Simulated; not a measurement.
```cif
data_structure
_symmetry_space_group_name_H-M 'P 1'
_symmetry_Int_Tables_number 1
_cell_length_a 5.5213
_cell_length_b 7.7717
_cell_length_c 5.4554
_cell_angle_alpha 90.000
_cell_angle_beta 90.000
_cell_angle_gamma 90.000
_cell_volume 234.09
loop_
_atom_site_label
_atom_site_type_symbol
_atom_site_fract_x
_atom_site_fract_y
_atom_site_fract_z
_atom_site_occupancy
Na1 Na 0.97428 0.75000 0.99550 1
Na2 Na 0.02572 0.25000 0.00450 1
Na3 Na 0.47428 0.75000 0.50450 1
Na4 Na 0.52572 0.25000 0.49550 1
Ta1 Ta 0.00000 0.50000 0.50000 1
Ta2 Ta 0.00000 0.00000 0.50000 1
Ta3 Ta 0.50000 0.50000 0.00000 1
Ta4 Ta 0.50000 0.00000 0.00000 1
O1 O 0.78726 0.46473 0.21179 1
O2 O 0.21274 0.96473 0.78821 1
O3 O 0.28726 0.46473 0.28821 1
O4 O 0.71274 0.96473 0.71179 1
O5 O 0.78726 0.03527 0.21179 1
O6 O 0.21274 0.53527 0.78821 1
O7 O 0.28726 0.03527 0.28821 1
O8 O 0.71274 0.53527 0.71179 1
O9 O 0.51382 0.75000 0.06889 1
O10 O 0.48618 0.25000 0.93111 1
O11 O 0.01382 0.75000 0.43111 1
O12 O 0.98618 0.25000 0.56889 1
```

Space group Pnma; a structure from a database of computed crystals, not necessarily the ambient phase; started from the database structure prototype, which need not be the ambient phase.

All numbers below come from DFT, r2SCAN, plane waves, PAW.

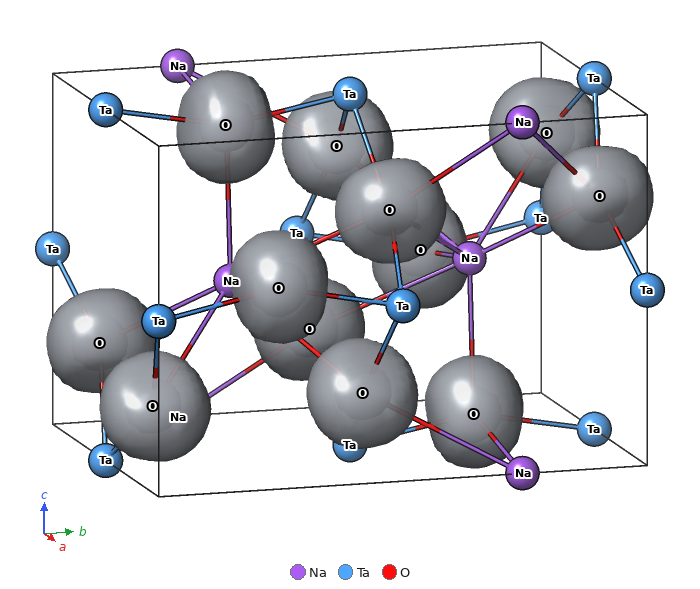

NaTaO$_{3}$. Isosurface of the ELF at 0.75 (grey), seen slightly off an axis. Core shells and regions of very low density are left out. Sticks mark near contacts.

Core electrons are frozen (PAW), and the valence fields are smoothed inside the atomic spheres.

What do the ELF domains correspond to?

At this value the surface marks out twelve regions wrapped around O (the valence shell of each), counted in one cell of 20 atoms. Regions shared between cells count once.

Values along the shortest contacts:
Ta–O (1.98 Å): the ELF peaks at about 0.80 in the valence shell of O, 0.6 Å from its nucleus, and drops to about 0.20 between the two atoms; no localised pair shows between them. Na–O (2.39 Å): the ELF is about 0.15 at the midpoint (a largely ionic contact).

Does the calculation make it a metal, or give it a gap?

It is gapped, with a Kohn–Sham gap of 3.2 eV on the k-point mesh, an upper bound to the gap of this method.

Time and hardware: the r2SCAN single point behind this (20 atoms in its input) took 67 s of wall time on one NVIDIA H100 GPU, with 2 threads of AMD EPYC 7R13 (Zen 3). The host was shared, so the time is rough. The program was a development build.
